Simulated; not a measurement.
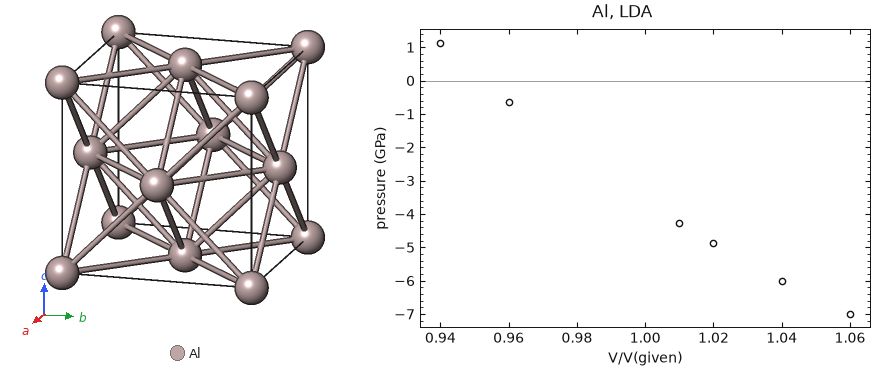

The figure shows the pressure against V/V(given) for Al, space group Fm-3m (No. 225). The conventional cell is drawn beside the plot.

The given structure:
```yaml
crystal:
  lattice:
    - [0.00000, 2.02400, 2.02400]
    - [2.02400, 0.00000, 2.02400]
    - [2.02400, 2.02400, 0.00000]
  atoms:
    - { symbol: Al, position: [0.00000, 0.00000, 0.00000] }
```

How it was computed, with an electronic-structure code: periodic Kohn-Sham DFT of a crystal at fixed atoms, scaled to the stated factor times the given cell; pressure positive in compression. Level: LDA.

```csv
setting,value
method,all-electron PAW
relativity,scalar
k mesh,17×17×17
occupations,Fermi–Dirac
smearing width,0.03 eV
nucleus,Gaussian
```

V(given) is 16.58 Å³/atom.

The points at V/V(given) 0.98 and 0.99 are left out of the plot. What values does the calculation give there?

| V/V(given) | pressure (GPa) |
| --- | --- |
| 0.98 | −2.226 |
| 0.99 | −2.948 |

Run times: 8 timed runs behind this took 1.9 to 2.5 s of wall time each (median 2.2 s), on one thread of Intel Xeon 6975P-C (Granite Rapids). The hosts were shared, and the program was a development build.
